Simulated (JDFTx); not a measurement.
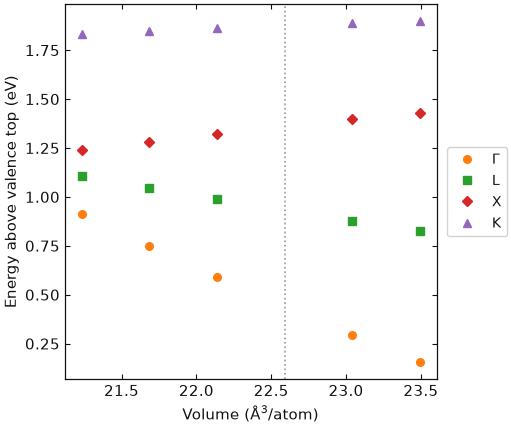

Lowest conduction level at each named k point, counted from the valence-band top at Γ. One run is left out (dotted line).

System: zincblende GaAs, space group F-43m, 2 atoms in the primitive cell. The cell is scaled uniformly. Computed with JDFTx 1.7.0 (patched build): PBEsol, PseudoDojo-SR-PBEsol-0.4.1-standard with smoothed tails, no spin polarisation, no spin-orbit coupling, 8×8×8 k mesh, 1143 eV cutoff, Fermi-Dirac smearing of 0.05 eV.

```csv
volume,Γ (eV),L (eV),X (eV),K (eV),pressure (GPa)
21.23 Å³/atom,0.91,1.11,1.24,1.83,5.3
21.69 Å³/atom,0.75,1.05,1.28,1.85,3.4
22.14 Å³/atom,0.59,0.99,1.32,1.86,1.8
23.04 Å³/atom,0.29,0.88,1.40,1.89,−1.1
23.49 Å³/atom,0.15,0.82,1.43,1.90,−2.2
```

Q: What does the missing run, at 22.59 Å³/atom, give?

A: Fits through the other points against the logarithm of the volume give 0.44 eV at Γ, 0.93 eV at L, 1.36 eV at X and 1.88 eV at K (straight lines). The run itself gives 0.44, 0.93, 1.36 and 1.88 eV, within 0.01 eV of the estimates.

Q: What are the deformation potentials dE/d ln V?

A: Straight lines against ln V have slopes of −7.5 eV at Γ, −2.8 eV at L, +1.9 eV at X and +0.7 eV at K.

Spin-orbit coupling is left out, which matters for As. LDA, GGA and most meta-GGA functionals understate gaps.

Wall time of the runs with 2 atoms in the input: PBEsol equation of state (5 runs), 48 to 52 s each on one thread of AMD EPYC 9R45 (Zen 5); PBEsol single point, 2.6 min on one thread of Arm Neoverse V1. Launch command: `jdftx -c 1 -i GaAs.in -o GaAs.out`. This isn't a like-for-like benchmark. The hosts were shared with other jobs, which can slow a run.
